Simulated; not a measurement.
# What a change does: single-point calculation on CuO

System: CuO (8 atoms in the cell).
Method of run A: DFT, PBE+U, PAW, plane waves, scalar-relativistic, Ueff = 4 eV on Cu d, spin-polarised.

The structure derives from an entry of the Crystallography Open Database. Text and figures count atoms from 1; the logs count them from 0 in places.

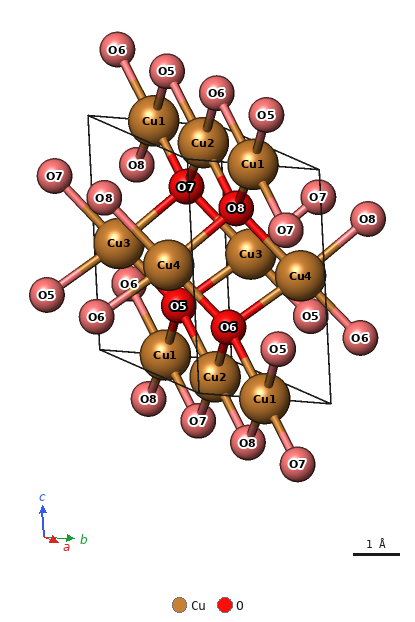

Figure 1. The input geometry (ball-and-stick view of the cell of the calculation, seen slightly off an axis; neighbours outside the cell are drawn fainter; atoms are numbered from 1 in the order of the input). An atom can appear more than once, as a periodic image.

Input file, run A:
```yaml
crystal:
  lattice:
    - [4.6927, -3.4283, 0.0]
    - [2.34635, 1.71415, 0.0]
    - [-0.85192, 0.0, 5.06587]
  atoms:
    - { symbol: Cu, position: [0.00165, 0.4967, 0.0], spin: 1.0 }
    - { symbol: Cu, position: [0.50165, 0.4967, 0.0], spin: 1.0 }
    - { symbol: Cu, position: [0.24835, 0.0033, 0.5], spin: -1.0 }
    - { symbol: Cu, position: [0.74835, 0.0033, 0.5], spin: -1.0 }
    - { symbol: O, position: [0.28595, 0.4073, 0.2602] }
    - { symbol: O, position: [0.78595, 0.4073, 0.2602] }
    - { symbol: O, position: [0.20365, 0.5719, 0.7602] }
    - { symbol: O, position: [0.70365, 0.5719, 0.7602] }
magnetization:
  spin_polarized: true
hamiltonian:
  xc: pbe
  pseudopotentials: { kind: paw }
  hubbard: { sites: [{ species: Cu, l: d, u_eff: 4.0 }] }
basis:
  ecutwfc: 420
kpoints:
  mp_grid: { grid: [4, 8, 4] }
scf:
  occupations: { method: fermi_dirac, width: 0.1 }
  lower_state_search: "off"
output:
  forces: true
  stress: true
  write_density: true
  write_potential: true
  elf: true
  volumetric_format: npy
```

Launched with:
```bash
dft run input.yaml --threads 2 --pin off --max-ram 5120MiB --backend cpu --events-out ev --progress --plain --runs-dir out
```

Hardware: 2 threads of Arm Neoverse V1, 24 GiB of memory available, shared host.

Output, shortened to warnings, some set-up lines, iterations and results (run A):
```
Basis set: ecut = 420 eV, 1593 PW (Γ), exchange–correlation on 80×40×72 points (8 copies of the dense FFT grid, shifted against one another)
Symmetry: 2 space group operations
k-points: 68 of 128 (time reversal used)
Initial density: superposition of atomic densities (chi_scale 0.1, normalization cell, long waves kept (reshape's long-wave potential 0.00 eV rms))
[...]
SCF iter   1: F=—  HF=-28759.783719 eV  |F-HF|=—  |Δ(HF+E_count)|=         —  Δρ=9.04e-2 (↑9.04e-2 ↓9.04e-2)  dr2=2.03e0  dr2_m=5.26e0  M=-0.000 μB ∫|m|=1.067 μB  β_m=0.30  …
SCF iter   2: F=—  HF=-28760.164947 eV  |F-HF|=—  |Δ(HF+E_count)|=   3.81e-1  Δρ=5.61e-2 (↑5.61e-2 ↓5.61e-2)  dr2=2.90e-1  dr2_m=2.05e0  M=-0.000 μB ∫|m|=1.348 μB  β_m=0.30  …
SCF iter   3: F=—  HF=-28760.654105 eV  |F-HF|=—  |Δ(HF+E_count)|=   4.89e-1  Δρ=3.77e-2 (↑3.77e-2 ↓3.77e-2)  dr2=2.00e-1  dr2_m=8.79e-1  M=0.000 μB ∫|m|=1.478 μB  β_m=0.30  …
SCF iter   4: F=—  HF=-28761.072462 eV  |F-HF|=—  |Δ(HF+E_count)|=   4.18e-1  Δρ=2.16e-2 (↑2.16e-2 ↓2.16e-2)  dr2=2.14e-2  dr2_m=3.42e-1  M=-0.000 μB ∫|m|=1.613 μB  β_m=0.30  …
SCF iter   5: F=—  HF=-28761.192869 eV  |F-HF|=—  |Δ(HF+E_count)|=   1.20e-1  Δρ=1.28e-2 (↑1.28e-2 ↓1.28e-2)  dr2=6.46e-2  dr2_m=1.06e-1  M=0.000 μB ∫|m|=1.794 μB  β_m=1.00  …
[... 13 lines ...]
SCF iter  19: F=—  HF=-28761.544156 eV  |F-HF|=—  |Δ(HF+E_count)|=   3.29e-5  Δρ=7.13e-5 (↑7.13e-5 ↓5.10e-5)  dr2=7.48e-6  dr2_m=3.25e-7  M=-0.000 μB ∫|m|=2.839 μB  β_m=0.80  …
SCF iter  20: F=—  HF=-28761.544156 eV  |F-HF|=—  |Δ(HF+E_count)|=   4.88e-8  Δρ=1.88e-5 (↑1.88e-5 ↓1.16e-5)  dr2=6.54e-7  dr2_m=2.78e-8  M=-0.000 μB ∫|m|=2.839 μB  β_m=0.90  …
SCF iter  21: F=—  HF=-28761.544157 eV  |F-HF|=—  |Δ(HF+E_count)|=   8.23e-8  Δρ=9.99e-6 (↑9.93e-6 ↓9.99e-6)  dr2=1.11e-7  dr2_m=3.74e-8  M=0.000 μB ∫|m|=2.839 μB  β_m=0.95  …
SCF iter  22: F=-28761.544157 eV  HF=-28761.544157 eV  |F-HF|=5.07e-9  |Δ(HF+E_count)|=   2.93e-8  Δρ=1.97e-6 (↑1.97e-6 ↓1.92e-6)  dr2=8.89e-9  dr2_m=1.37e-10  M=0.000 μB …
SCF 1 converged in 22 iterations: F = -28761.544157 eV  dr2 = 8.89e-9
SCF converged after 22 iterations
Magnetization: 0.0000 μB (50.0000 up, 50.0000 down)
Absolute magnetization: 2.8095 μB (∫|ρ↑−ρ↓|, with the PAW one-centre terms)
Spin contamination: 1.5410 ħ² per cell (⟨S²⟩ above its minimum at these occupations)
Per-site moments (μB) at R_I (Å): [(0.5243364124909469, 0.7781644329193188), (0.5243364124909468, 0.7781644329193187), (-0.5243362067277003, 0.7781644329193188), (-0.5243362067277003, 0.778164432919319), (-0.011184410353087556, 0.7781644329193188), (-0.011184410353087548, 0.778164432919319), …
Free energy (F): -28761.544157 eV
Harris-Foulkes:  -28761.544157 eV  (|F-HF|=5.07e-9)
Internal energy: -28761.527286 eV  (E = F + TS)
E sigma→0 (E₀):  -28761.535721 eV
Entropy (-TS):   -0.016870 eV (-2.109 meV/atom)
Fermi energy:    11.835651 eV
--- Per-component energies (eV) ---
  E_band       = -1790.849495
  E_kinetic    = 1886.638302
  E_local      = -19369.822857  (includes V_loc(G=0)·N_el)
  E_nonlocal   = 1756.505398
  E_hartree    = 8387.330141
  E_xc         = -647.645926
  E_vxc        = -831.385328  (∫ρ·V_xc dr)
  E_hubbard    = 2.667939  (on-site DFT+U / exact-exchange correction)
  E_vhub       = -69.772442  (the Hubbard potential's part of the band-sum identity)
  E_paw        = -7278.262065  (= ΣΔE_a)
  E_vpaw       = -1937.682208  (= ΣTr[D̂ρ^β])
  E_aug_tail   = 0.010916  (compensation charges beyond the density's cutoff)
  E_ewald      = -13498.949135
  E_smearing   = -0.016870  (= −TS)
  E_closure    = -0.000000  (closes the sum)
  Σ components = -28761.544157   (vs F -28761.544157, Δ=0.00e0)
--- Forces (eV/Å), atoms counted from 1 ---
  atom   1  Cu    -0.75851098     0.25505655     0.73769510
  atom   2  Cu    -0.75851098     0.25505655     0.73769510
  atom   3  Cu    -0.75851138    -0.25505603     0.73769886
  atom   4  Cu    -0.75851138    -0.25505603     0.73769886
  atom   5  O      0.75851185     0.15630007    -0.73769794
  atom   6  O      0.75851185     0.15630007    -0.73769794
  atom   7  O      0.75851177    -0.15630090    -0.73769845
  atom   8  O      0.75851177    -0.15630090    -0.73769845
  max |Σ_I F_I| component: 4.85e-6 eV/Å
--- Stress (GPa, compression-positive) ---
        7.618986       0.000005      -2.343484
        0.000005       6.992790       0.000000
       -2.343484       0.000000       8.413468
  P = ⅓ Tr σ = 7.6751 GPa (76.751 kbar)
Occupation matrices written to [file]
```

The input of run B differs as follows (lines with − go, lines with + come):
```diff
-    - { symbol: Cu, position: [0.50165, 0.4967, 0.0], spin: 1.0 }
+    - { symbol: Cu, position: [0.50165, 0.4967, 0.0], spin: -1.0 }
-    - { symbol: Cu, position: [0.74835, 0.0033, 0.5], spin: -1.0 }
+    - { symbol: Cu, position: [0.74835, 0.0033, 0.5], spin: 1.0 }
```

How does run B compare with run A?

With the same functional and potentials, run B lies 11.6 meV per atom higher. The pressure goes from 7.68 to 8.06 GPa. The largest force goes from 1.088 to 1.146 eV/Å. The SCF takes 26 iterations against 22. On the same kind of shared host run B took about 0.61 times as long.

Output, shortened to warnings, some set-up lines, iterations and results (run B):
```
Basis set: ecut = 420 eV, 1593 PW (Γ), exchange–correlation on 80×40×72 points (8 copies of the dense FFT grid, shifted against one another)
Symmetry: 1 space group operations
k-points: 68 of 128 (time reversal used)
Initial density: superposition of atomic densities (chi_scale 0.1, normalization cell, long waves kept (reshape's long-wave potential 0.00 eV rms))
[...]
SCF iter   1: F=—  HF=-28759.780339 eV  |F-HF|=—  |Δ(HF+E_count)|=         —  Δρ=9.06e-2 (↑9.06e-2 ↓9.06e-2)  dr2=2.05e0  dr2_m=5.29e0  M=0.000 μB ∫|m|=1.086 μB  β_m=0.30  …
SCF iter   2: F=—  HF=-28760.138992 eV  |F-HF|=—  |Δ(HF+E_count)|=   3.59e-1  Δρ=5.73e-2 (↑5.73e-2 ↓5.73e-2)  dr2=2.80e-1  dr2_m=2.16e0  M=0.000 μB ∫|m|=1.313 μB  β_m=0.30  …
SCF iter   3: F=—  HF=-28760.607090 eV  |F-HF|=—  |Δ(HF+E_count)|=   4.68e-1  Δρ=3.96e-2 (↑3.96e-2 ↓3.96e-2)  dr2=1.85e-1  dr2_m=9.94e-1  M=0.000 μB ∫|m|=1.392 μB  β_m=0.30  …
SCF iter   4: F=—  HF=-28761.007645 eV  |F-HF|=—  |Δ(HF+E_count)|=   4.01e-1  Δρ=2.37e-2 (↑2.37e-2 ↓2.37e-2)  dr2=2.91e-2  dr2_m=4.12e-1  M=0.000 μB ∫|m|=1.499 μB  β_m=0.30  …
SCF iter   5: F=—  HF=-28761.111003 eV  |F-HF|=—  |Δ(HF+E_count)|=   1.03e-1  Δρ=1.49e-2 (↑1.49e-2 ↓1.49e-2)  dr2=5.29e-2  dr2_m=1.52e-1  M=0.000 μB ∫|m|=1.629 μB  β_m=0.30  …
[... 17 lines ...]
SCF iter  23: F=—  HF=-28761.451430 eV  |F-HF|=—  |Δ(HF+E_count)|=   7.49e-6  Δρ=5.93e-5 (↑5.93e-5 ↓5.93e-5)  dr2=7.75e-6  dr2_m=3.37e-7  M=0.000 μB ∫|m|=3.120 μB  β_m=0.66  …
SCF iter  24: F=—  HF=-28761.451429 eV  |F-HF|=—  |Δ(HF+E_count)|=   9.87e-7  Δρ=1.93e-5 (↑1.93e-5 ↓1.93e-5)  dr2=9.59e-7  dr2_m=4.57e-8  M=0.000 μB ∫|m|=3.120 μB  β_m=0.83  …
SCF iter  25: F=—  HF=-28761.451429 eV  |F-HF|=—  |Δ(HF+E_count)|=   4.19e-7  Δρ=8.67e-6 (↑8.67e-6 ↓8.67e-6)  dr2=2.61e-7  dr2_m=5.41e-9  M=0.000 μB ∫|m|=3.120 μB  β_m=0.92  …
SCF iter  26: F=-28761.451429 eV  HF=-28761.451429 eV  |F-HF|=4.72e-8  |Δ(HF+E_count)|=   1.86e-8  Δρ=4.48e-6 (↑4.48e-6 ↓4.48e-6)  dr2=5.65e-8  dr2_m=4.41e-9  M=0.000 μB …
SCF 1 converged in 26 iterations: F = -28761.451429 eV  dr2 = 5.65e-8
SCF converged after 26 iterations
Magnetization: 0.0000 μB (50.0000 up, 50.0000 down)
Absolute magnetization: 3.0844 μB (∫|ρ↑−ρ↓|, with the PAW one-centre terms)
Spin contamination: 1.6097 ħ² per cell (⟨S²⟩ above its minimum at these occupations)
Per-site moments (μB) at R_I (Å): [(0.5416022913566569, 0.7781644329193188), (-0.5416022913566569, 0.7781644329193187), (-0.5526706254987198, 0.7781644329193188), (0.5526706254987204, 0.778164432919319), (-0.1354931470847157, 0.7781644329193188), (0.1354931470847157, 0.778164432919319), …
Free energy (F): -28761.451429 eV
Harris-Foulkes:  -28761.451429 eV  (|F-HF|=4.72e-8)
Internal energy: -28761.428347 eV  (E = F + TS)
E sigma→0 (E₀):  -28761.439888 eV
Entropy (-TS):   -0.023082 eV (-2.885 meV/atom)
Fermi energy:    11.811402 eV
--- Per-component energies (eV) ---
  E_band       = -1790.996877
  E_kinetic    = 1886.656851
  E_local      = -19369.183821  (includes V_loc(G=0)·N_el)
  E_nonlocal   = 1756.261341
  E_hartree    = 8386.739392
  E_xc         = -647.647282
  E_vxc        = -831.389091  (∫ρ·V_xc dr)
  E_hubbard    = 2.659222  (on-site DFT+U / exact-exchange correction)
  E_vhub       = -69.768689  (the Hubbard potential's part of the band-sum identity)
  E_paw        = -7277.975838  (= ΣΔE_a)
  E_vpaw       = -1937.050118  (= ΣTr[D̂ρ^β])
  E_aug_tail   = 0.010923  (compensation charges beyond the density's cutoff)
  E_ewald      = -13498.949135
  E_smearing   = -0.023082  (= −TS)
  E_closure    = -0.000000  (closes the sum)
  Σ components = -28761.451429   (vs F -28761.451429, Δ=0.00e0)
--- Forces (eV/Å), atoms counted from 1 ---
  atom   1  Cu    -0.67281993     0.12521923     0.72407760
  atom   2  Cu    -0.67281993     0.12521923     0.72407760
  atom   3  Cu    -0.79349922    -0.43787325     0.69907100
  atom   4  Cu    -0.79349922    -0.43787325     0.69907100
  atom   5  O      0.75013297     0.34881622    -0.79334786
  atom   6  O      0.75013297     0.34881622    -0.79334786
  atom   7  O      0.71618586    -0.03615484    -0.62980321
  atom   8  O      0.71618586    -0.03615484    -0.62980321
  max |Σ_I F_I| component: 1.47e-5 eV/Å
--- Stress (GPa, compression-positive) ---
        8.002216      -0.207603      -1.969348
       -0.207608       7.695439       0.108295
       -1.969298       0.108279       8.479561
  P = ⅓ Tr σ = 8.0591 GPa (80.591 kbar)
Occupation matrices written to [file]
```

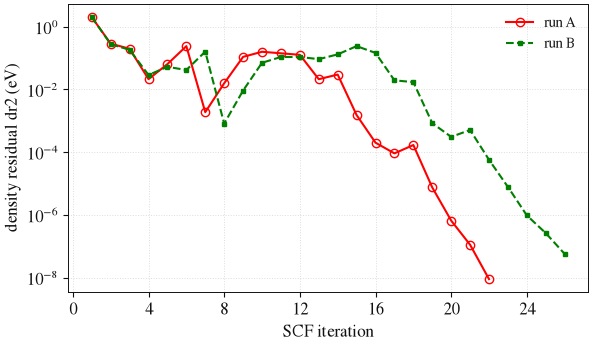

Figure 2. Convergence of the two runs: density residual dr2 against the SCF iteration. Run A takes 22 iterations in all, and run B takes 26.

The two runs side by side:

```tsv
quantity	run A	run B
outcome	converged	converged
free energy per atom (eV)	−3595.1930	−3595.1814
energy per atom, smearing taken to zero (eV)	−3595.1920	−3595.1800
net moment of the cell (μB)	0.00	0.00
absolute moment of the cell (μB)	2.81	3.08
pressure (GPa)	7.68	8.06
largest force (eV/Å)	1.088	1.146
SCF iterations	22	26
irreducible k-points	68	68
plane waves at Γ	1593	1593
wall time (shared host)	99 s	61 s
```

For run A: The cell is under a pressure of 7.7 GPa at this level, so it is not at its volume of zero pressure. For run B: The cell is under a pressure of 8.1 GPa at this level, so it is not at its volume of zero pressure.
